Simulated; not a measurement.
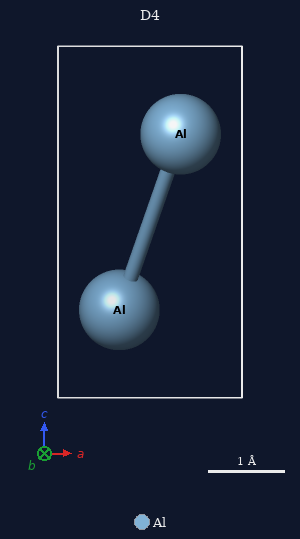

A crystal of Al (set up in P6_3/mmc), relaxed (cell and atoms) with several dispersion corrections. The picture shows the result with D4. A ball-and-stick model of the cell of the calculation, seen along the b axis.

Computed with an electronic-structure code: PBE, built-in PAW. (plane-wave cutoff 420 eV; k-point mesh 11 × 11 × 6; occupations fermi-dirac; smearing width 0.05 eV; no spin polarisation; cell and atoms relaxed; force threshold 0.01 eV/Å)

| dispersion correction | volume (Å³/atom) | a (Å) | c (Å) |
| --- | --- | --- | --- |
| D3(BJ)-ATM | ? | ? | ? |
| D4 | 15.968 | 2.815 | 4.654 |
| none | 16.634 | 2.854 | 4.717 |
| D3(BJ) | 15.928 | 2.812 | 4.650 |

Question: Fill in the missing row.

Answer: With D3(BJ)-ATM the volume falls between D4 (15.968) and none (16.634). The calculation gives 15.994 Å³/atom (a = 2.817 Å, c = 4.656 Å). In order of volume: D3(BJ) < D4 < D3(BJ)-ATM < none; the spread is 4.4 %.

Whether another phase lies lower wasn't checked.

Time and hardware: 4 timed runs behind this (inputs of 2 atoms) needed 3 to 3.6 s of wall time each, on 2 threads of Arm Neoverse V2. Among them: PBE+D4 cell relaxation, 3 s; PBE+D3(BJ) cell relaxation, 3.4 s; PBE cell relaxation, 3.5 s. This isn't a like-for-like benchmark. The hosts were shared, and the program was a development build.
